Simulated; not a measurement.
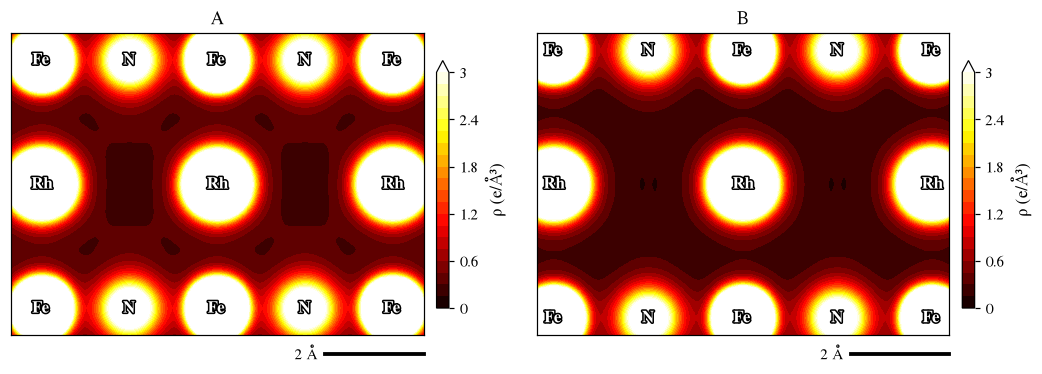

Fe$_{3}$RhN. The valence pseudo-density of two cells that differ in size, on the (011) plane of each (indices in the axes of the calculation cell), at one length scale and on one colour scale; one has 9.1 and the other 11.3 Å³ an atom.

Space group Pm-3m; a structure from a database of computed crystals, not necessarily the ambient phase; spin-polarised.

Computed with DFT PBE, scalar-relativistic, plane waves, PAW.

In a PAW calculation such maps are meaningful between the atoms, not at the nuclei.

The larger cell:

```cif
data_structure
_symmetry_space_group_name_H-M 'P 1'
_symmetry_Int_Tables_number 1
_cell_length_a 3.8394
_cell_length_b 3.8394
_cell_length_c 3.8394
_cell_angle_alpha 90.000
_cell_angle_beta 90.000
_cell_angle_gamma 90.000
_cell_volume 56.60
loop_
_atom_site_label
_atom_site_type_symbol
_atom_site_fract_x
_atom_site_fract_y
_atom_site_fract_z
_atom_site_occupancy
Fe1 Fe 0.00000 0.50000 0.50000 1
Fe2 Fe 0.50000 0.50000 0.00000 1
Fe3 Fe 0.50000 0.00000 0.50000 1
Rh1 Rh 0.00000 0.00000 0.00000 1
N1 N 0.50000 0.50000 0.50000 1
```

The smaller cell: a = 3.564 Å, b = 3.564 Å, c = 3.564 Å, α = 90.00°, β = 90.00°, γ = 90.00°.

Which panel shows the smaller cell, and what does the compression change?

Answer. Panel A is the smaller cell, by 20 % in volume. From the larger cell to the smaller, Fe–Rh goes from 2.71 to 2.52 Å, and the density at its midpoint from 0.3 to 0.42 e/Å³; Fe–N goes from 1.92 to 1.78 Å, and the density at its midpoint from 0.75 to 1 e/Å³; the pressure goes from −0.4 to 59 GPa; the largest moment (Fe) goes from 2.4 to 1.1 μB.

Time and hardware: of two timed runs behind this (PBE single point; inputs of 5 atoms), the shorter took 22 s of wall time and the longer 25 s, on one thread of AMD EPYC 7B13 (Zen 3). Launch command: `dft run input.yaml --threads 1 --pin off --max-ram 2560MiB --backend cpu --events-out ev --progress --plain --runs-dir out`. The hosts were shared with other jobs. The program was a development build.
